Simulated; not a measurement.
Input structure:

```
CELL_PARAMETERS angstrom
6.09200 0.00000 0.00000
-3.04600 5.27583 0.00000
0.00000 0.00000 8.17300
ATOMIC_POSITIONS crystal
Rb 0.00000 0.00000 0.00000
Cl 0.33333 0.66667 0.13347
O 0.46293 0.53707 0.06477
O 0.46293 0.92587 0.06477
O 0.07413 0.53707 0.06477
Rb 0.66667 0.33333 0.33333
Cl 0.00000 0.00000 0.46680
O 0.12960 0.87040 0.39810
O 0.12960 0.25920 0.39810
O 0.74080 0.87040 0.39810
Rb 0.33333 0.66667 0.66667
Cl 0.66667 0.33333 0.80013
O 0.79627 0.20373 0.73143
O 0.79627 0.59253 0.73143
O 0.40747 0.20373 0.73143
```

> What crystal do these data define?

This is RbClO3. Space group: R3m (No. 160). Lattice: rhombohedral (trigonal R). One cell contains 3 Rb, 3 Cl, 9 O, 15 atoms in all. Within bonding distance, the neighbour counts come to Rb 12, Cl 3 and O 5.

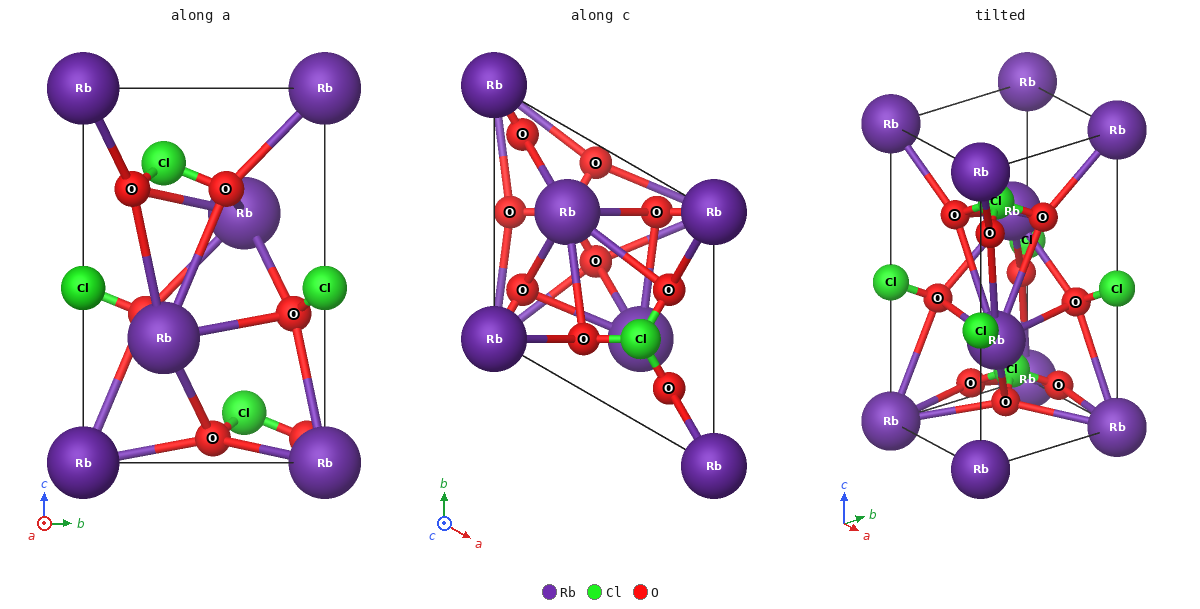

Ball-and-stick drawing of the structure, looking along the a axis, along the c axis and slightly off an axis. The box is the conventional unit cell; atoms on or close to its faces, edges and corners are drawn wherever they repeat. Colours: rubidium purple, chlorine green, oxygen red.

It derives from a structure as deposited in the Crystallography Open Database. Earlier steps of the study may have refined or changed the cell and positions. An electronic-structure calculation with the program was run on it.

At this level of theory the cell isn't at rest (compressed, at 5 GPa and force components up to 1.5 eV/Å), so its distances can differ from those at equilibrium, the more so the softer the solid.

Run time: the PBE single point behind this (5 atoms in its input) took 2.8 s of wall time on one thread of Intel Xeon 6975P-C (Granite Rapids). The command was `dft run input.yaml --threads 1 --pin off --max-ram 2560MiB --backend cpu --events-out ev --progress --plain --runs-dir out`. The host was shared, and the program was a development build.
